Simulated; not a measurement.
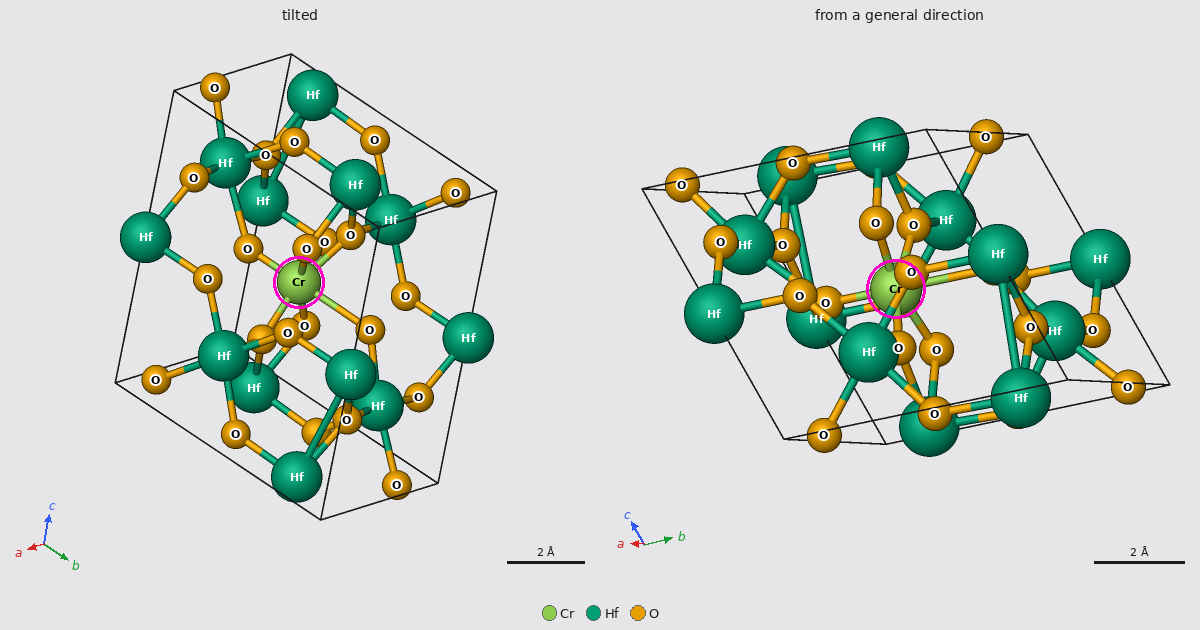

The figure gives a ball-and-stick picture of the atoms, viewed slightly off an axis and from a general direction. Lines trace the edges of the supercell. The host is HfO2, in a cell of 24 sites, and the cell carries a charge of +1. A ring marks the defect's site.

Q: Where does the cell differ from the host, and how?

A: Chromium on a hafnium site (a substitutional impurity). It is bonded to six O in a distorted octahedral arrangement at about 1.7 to 2.4 Å. Some metal-metal contacts may not be counted.

Method used: DFT PBEsol, scalar-relativistic, plane waves, PAW. It ran with 420 eV cutoff, a 2×2×2 mesh of k-points, Gaussian smearing of 0.01 eV, collinear spins.

Q: Is the defect spin-polarised?

A: Yes, a net moment of 1.0 μB per cell in this solution.

The atoms were relaxed in the host's cell with the program, DFT PBEsol, scalar-relativistic, plane waves, PAW.

Timing: the PBEsol relaxation behind this (24 atoms in its input) needed 18 s on 4 threads of AMD EPYC 9R45 (Zen 5), with a peak memory of 1.8 GiB. The machine was shared, and the program was a development build.
